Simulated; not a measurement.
## Electronic structure of Zn₂₄O₂₄F (cell charge −1, with a compensating background) (cell with a defect) in real space

Zn₂₄O₂₄F (cell charge −1, with a compensating background) (cell with a defect), 49 atoms, a = 8.43 Å, b = 8.43 Å, c = 8.43 Å, α = 84.74°, β = 84.74°, γ = 84.74°.

Theory: DFT PBE, scalar-relativistic, plane waves, PAW.

In a PAW calculation such maps are meaningful between the atoms, not at the nuclei.

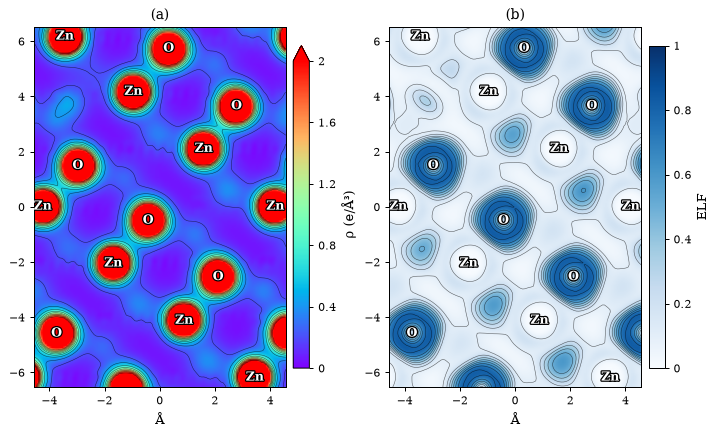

Figure 1. (a) valence pseudo-density; (b) electron localisation function on the (11̄0) plane of the calculation cell.

Read the bonding off the picture.

Answer.
- The plane passes through Zn and O nuclei.
- Atoms just off the plane (O, 0.9 Å away and F, 0.9 Å away) can leave unmarked features too.
- Zn–O (1.96 Å): the density is about 0.63 e/Å³ at the midpoint; the ELF peaks at about 0.85 in the valence shell of O, 0.6 Å from its nucleus, and is about 0.25 at the midpoint: no localised pair shows between them.
- Zn–O (2.01 Å): ρ at the midpoint is about 0.56 e/Å³; the ELF peaks at about 0.85 in the valence shell of O, 0.6 Å from its nucleus, and is about 0.25 at the midpoint (no shared electron pair shows on this line).
- Between the atoms the lowest density in this plane is 0.02 e/Å³.

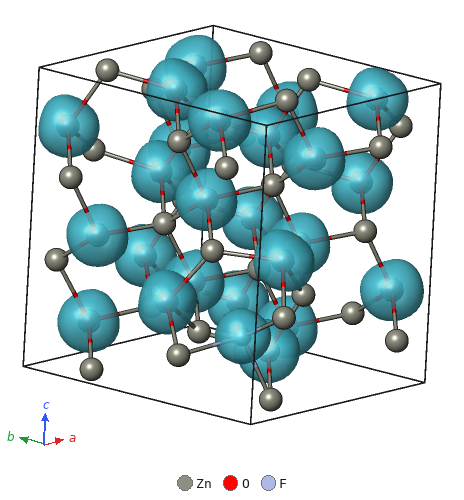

Figure 2. Isosurface of the ELF at 0.65 (cyan), seen at an oblique angle. Core shells and regions of very low density are left out. Sticks mark near contacts.

Describe the localisation domains.

Answer. The ELF exceeds this value in one region wrapped around F (its valence shell) and 24 regions wrapped around O (the valence shell of each), counted in one cell of 49 atoms. Regions shared between cells count once. Profiles from the grid: Zn–O (1.93 Å): the ELF peaks at about 0.85 in the valence shell of O, 0.6 Å from its nucleus, and is about 0.25 at the midpoint (no shared electron pair shows on this line). Zn–F (2.04 Å): the ELF peaks at about 0.80 in the valence shell of F, 0.6 Å from its nucleus, and is about 0.15 at the midpoint: no localised pair shows between them.

Metal or insulator at this level of theory?

Answer. It is gapped, with a Kohn–Sham gap of 2.0 eV on the k-point mesh, an upper bound to the gap of this method.

A run of the PBE relaxation behind this (49 atoms in its input) took 77 s on 4 threads of Arm Neoverse V1, with a peak memory of 1.8 GiB. The command was `dft run input.yaml --threads 4 --pin off --max-ram 6144MiB --backend cpu --events-out ev --progress --plain --runs-dir out`. The host was shared, and the program was a development build.
